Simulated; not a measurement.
System: SiMo₃, space group Pm-3n (No. 223).

The given structure:
```
CELL_PARAMETERS angstrom
4.86159 0.00000 0.00000
0.00000 4.86159 0.00000
0.00000 0.00000 4.86159
ATOMIC_POSITIONS crystal
Si 0.00000 0.00000 0.00000
Si 0.50000 0.50000 0.50000
Mo 0.25000 0.00000 0.50000
Mo 0.50000 0.75000 0.00000
Mo 0.75000 0.00000 0.50000
Mo 0.50000 0.25000 0.00000
Mo 0.00000 0.50000 0.75000
Mo 0.00000 0.50000 0.25000
```

Displacement pattern for amplitude 1 (x, y, z for each atom, in the order of the cell):
| atom | x | y | z |
| --- | --- | --- | --- |
| Si1 | 0.00 | 0.31 | 0.00 |
| Si2 | 0.00 | 0.31 | 0.00 |
| Mo3 | 0.00 | 0.46 | 0.00 |
| Mo4 | 0.00 | −1.00 | 0.00 |
| Mo5 | 0.00 | 0.46 | 0.00 |
| Mo6 | 0.00 | −1.00 | 0.00 |
| Mo7 | 0.00 | 0.46 | 0.00 |
| Mo8 | 0.00 | 0.46 | 0.00 |

How it was computed, with an electronic-structure code: a normal mode of the cell frozen into a crystal at growing amplitude, by plane-wave density functional theory with PAW datasets, free energies less that of the undisturbed cell, pressure positive in compression; scalar-relativistic. Level: PBEsol, no spin polarisation.

- wave cutoff: 420 eV
- k mesh: 8×8×8
- occupations: Gaussian
- smearing width: 0.15 eV
- k shift: (0, 0, 0) (mesh steps)
- start: relaxed

The points at mode amplitude −0.225, −0.075, 0.15 and 0.3 follow from computed ones by symmetry.

Predict the energy change, force along the mode and pressure against mode amplitude. The mode amplitude takes the values −0.3000, −0.2250, −0.1500, −0.0750, 0.0000, 0.0375, 0.0750, 0.1125, 0.1500, 0.1875, 0.2250, 0.2625, 0.3000 Å.

The energy rises on both sides of the starting structure, which is therefore the lowest of these points. The energy change is 1049.8 meV/cell at mode amplitude −0.3000 Å and 1049.8 meV/cell at 0.3000 Å; the lowest computed point is at mode amplitude 0.0000 Å (0.0 meV/cell), in a single well. The force along the mode falls from 7.3 eV/Å at mode amplitude −0.3000 Å to −7.3 eV/Å at 0.3000 Å, and changes sign near 0.000 Å. The pressure goes from 3.334 GPa at mode amplitude −0.3000 Å to 3.334 GPa at 0.3000 Å, not monotonically, with a low of 0.027 GPa at 0.0000 Å. The harmonic force constant k (E = k x²/2 near the start) is 21.9 eV/Å².

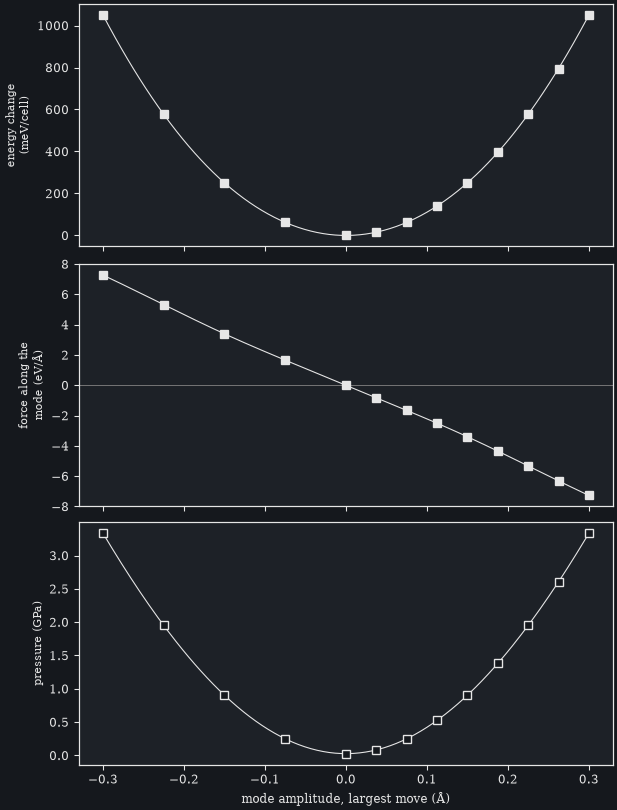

Timing: 9 of the runs behind this (PBEsol single point; inputs of 8 atoms) took 28 to 86 s of wall time each (median 70 s), on 2 threads of AMD EPYC (Zen 3). Launch command: `dft run input.yaml --threads 2 --pin off --max-ram 5120MiB --backend cpu --events-out ev --progress --plain --runs-dir out`. The hosts were shared with other jobs. The program was a development build.
